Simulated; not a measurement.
System: TaN.

Input

```
crystal:
  lattice:
    - [0.0, 2.1985809056, 2.1985809056]
    - [2.1985809056, 0.0, 2.1985809056]
    - [2.1985809056, 2.1985809056, 0.0]
  atoms:
    - { symbol: Ta, position: [0.0, 0.0, 0.0] }
    - { symbol: "N", position: [0.5, 0.5, 0.5] }
basis:
  ecutwfc: 500
kpoints:
  mp_grid: { grid: [16, 16, 16] }
hamiltonian:
  xc: r2scan
scf:
  occupations: { method: gaussian, width: 0.1 }
output:
  forces: true
  stress: true
  eigenvalues: true
  write_density: true
  write_potential: true
  elf: true
  volumetric_format: npy
relax:
  adjacent_minimum: "off"
  f_tol: 0.01
  max_steps: 60
  cell: { stress_tol: 0.1 }
```

Run with:

```sh
dft run input.yaml --threads 1 --pin off --max-ram 2560MiB --backend cpu --events-out ev --progress --plain --runs-dir out
```

Below, planes, directions and counts refer to the conventional cell (a = 4.40 Å, b = 4.40 Å, c = 4.40 Å, α = 90.00°, β = 90.00°, γ = 90.00°).

The fields are those of the run's last geometry, not of the input's.

Space group Fm-3m.

Computed with DFT r2SCAN, scalar-relativistic, plane waves, PAW.

What will maps of the valence pseudo-density and electron localisation function show?

Answer. Ta–N (2.20 Å): ρ at the midpoint is about 0.53 e/Å³; the ELF peaks at about 0.80 in the valence shell of N, 0.7 Å from its nucleus, and is about 0.15 at the midpoint; no shared electron pair shows on this line.
Ta–Ta (3.11 Å): ρ at the midpoint is about 0.23 e/Å³; the ELF is about 0.20 at the midpoint (no localised pair shows between them).

Does the calculation make it a metal, or give it a gap?

Answer. It has no gap at the Fermi level in this calculation; for some compounds with open d or f shells that is a failure of the functional, or of the magnetic order tried, and not a property.

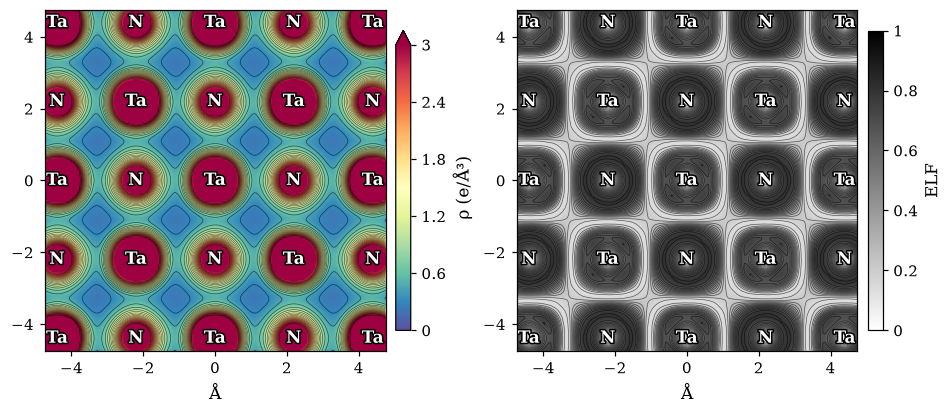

Computed valence pseudo-density and electron localisation function on the (001) plane of the conventional cell, in this order. 

The density is the valence pseudo-density of a PAW calculation; it isn't the true density close to the nuclei.

Run time: the r2SCAN cell relaxation behind this (2 atoms in its input) took 14 s (wall time) on one thread of virtual AMD Turin (Zen 5), with a peak memory of 0.48 GiB. The host was shared, and the program was a development build.
